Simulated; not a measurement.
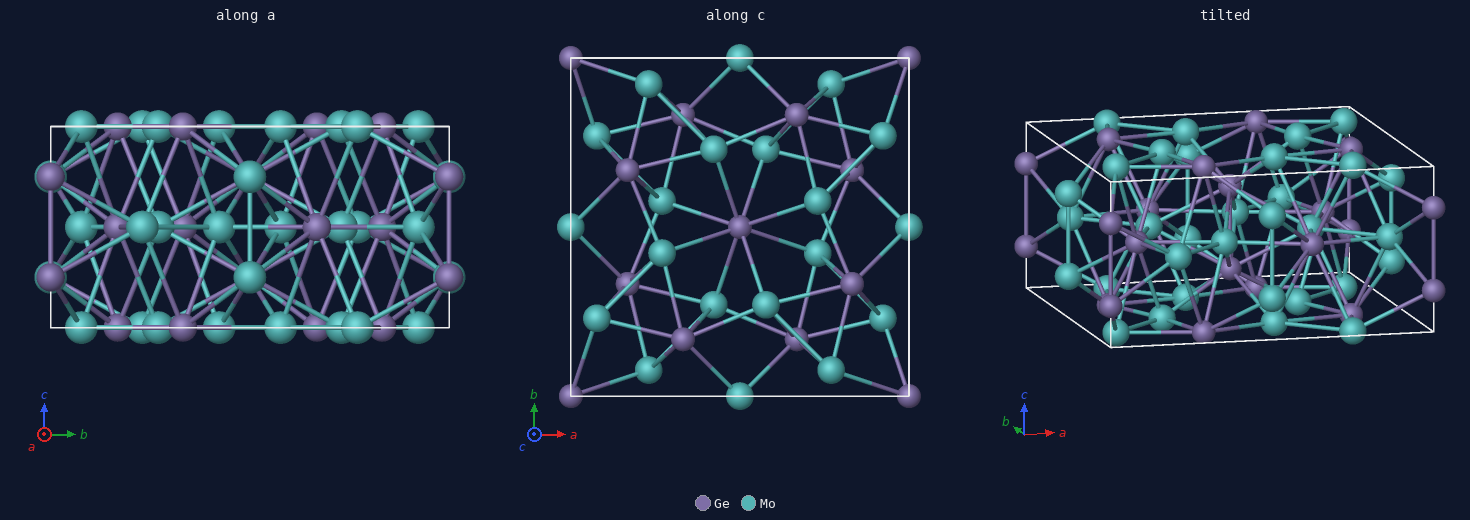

Structure drawing (ball-and-stick), viewed along the a axis, along the c axis and slightly off an axis. The conventional unit cell is drawn as a box.

The lattice constants are a = 9.893 Å, b = 9.893 Å, c = 4.992 Å, α = 90.00°, β = 90.00°, γ = 90.00°.

Bonds are drawn for Ge–Ge up to 2.78 Å, Ge–Mo up to 3.27 Å, Mo–Mo up to 2.83 Å (cut-off distances).

The composition is Ge₃Mo₅.

### Give the crystal system and centring.

Body-centred tetragonal.

### Does the bonding give isolated units, chains, sheets or a framework?

The bonds build a three-dimensional framework.

The structure was taken from a structure listed in the Materials Project. A relaxation with DFT PBE, scalar-relativistic, plane waves, PAW gave the geometry drawn.

Time and hardware: the PBE cell relaxation behind this (16 atoms in its input) took 87 s of wall time on 4 threads of Intel Xeon 6975P-C (Granite Rapids), with a peak memory of 2 GiB. The host was shared, so the time is rough. The program was a development build.
